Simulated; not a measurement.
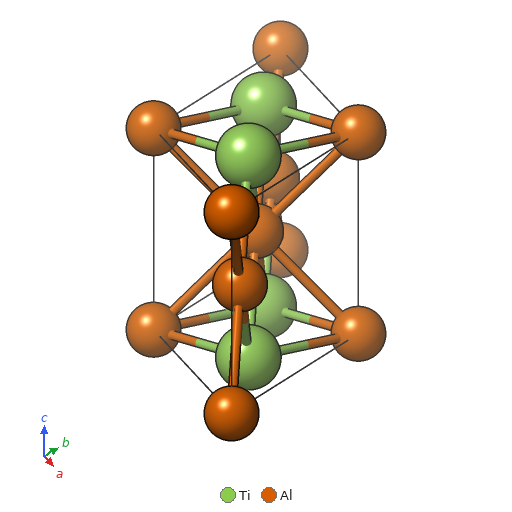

System: TiAl₂, space group Cmmm (No. 65). The picture shows the cell.

Input file:
```
crystal:
  lattice:
    - [1.9536107945, -6.0311360964, 0.0]
    - [1.9536107945, 6.0311360964, 0.0]
    - [0.0, 0.0, 3.9677744538]
  atoms:
    - { symbol: Ti, position: [0.6562954736, 0.3437045264, 0.0] }
    - { symbol: Ti, position: [0.3437045264, 0.6562954736, 0.0] }
    - { symbol: Al, position: [0.0, 0.0, 0.0] }
    - { symbol: Al, position: [0.8271408176, 0.1728591824, 0.5] }
    - { symbol: Al, position: [0.1728591824, 0.8271408176, 0.5] }
    - { symbol: Al, position: [0.5, 0.5, 0.5] }
basis:
  ecutwfc: 420
kpoints:
  mp_grid: { grid: [10, 10, 10] }
hamiltonian:
  xc: pbesol
scf:
  occupations: { method: fermi_dirac, width: 0.15 }
output:
  forces: true
  stress: true
  eigenvalues: true
elastic:
  mode: relaxed_ion
  amplitude: 0.005
  stencil: two_point
```

Run as:
```bash
dft run input.yaml --threads 2 --pin off --max-ram 6144MiB --backend cpu --events-out ev --progress --plain --runs-dir out
```

Method: elastic stress-strain coefficients at zero temperature from small strains of the given cell, Voigt order xx yy zz yz xz xy, Cartesian axes of the cell vectors; plane waves with PAW datasets, Γ-centred k mesh. Level: PBEsol, no spin polarisation.

- wave cutoff: 420 eV
- k mesh: 10×10×10
- occupations: Fermi–Dirac
- smearing width: 0.15 eV
- ions: relaxed
- strain amplitude: 0.005

Describe the result: the Young's modulus as a function of direction in the xy, xz and yz planes.

Over all directions E runs from 157 to 225 GPa, a ratio of 1.43. E is 171 GPa along x, 183 GPa along y and 157 GPa along z, and 224 GPa along the body diagonal x + y + z. The Hill averages are K = 114 GPa and G = 84 GPa, Poisson's ratio 0.20; K/G = 1.36, below Pugh's empirical 1.75, a sign of brittle behaviour.

Stiffness matrix C (GPa), Voigt order:
```json
{"": "xx", "xx": "206.3", "yy": "61.6", "zz": "74.4", "yz": "0.0", "xz": "0.0", "xy": "0.0"}
{"": "yy", "xx": "61.6", "yy": "213.9", "zz": "68.7", "yz": "0.0", "xz": "0.0", "xy": "0.0"}
{"": "zz", "xx": "74.4", "yy": "68.7", "zz": "195.2", "yz": "0.0", "xz": "0.0", "xy": "0.0"}
{"": "yz", "xx": "0.0", "yy": "0.0", "zz": "0.0", "yz": "102.4", "xz": "0.0", "xy": "0.0"}
{"": "xz", "xx": "0.0", "yy": "0.0", "zz": "0.0", "yz": "0.0", "xz": "101.8", "xy": "0.0"}
{"": "xy", "xx": "0.0", "yy": "0.0", "zz": "0.0", "yz": "0.0", "xz": "0.0", "xy": "85.3"}
```

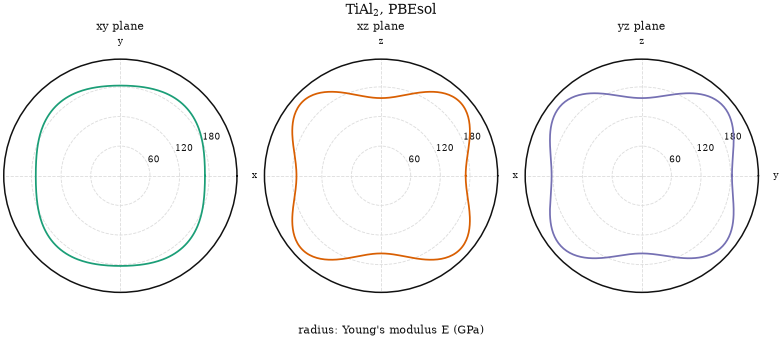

Keep in mind: metal sensitive to the k mesh.
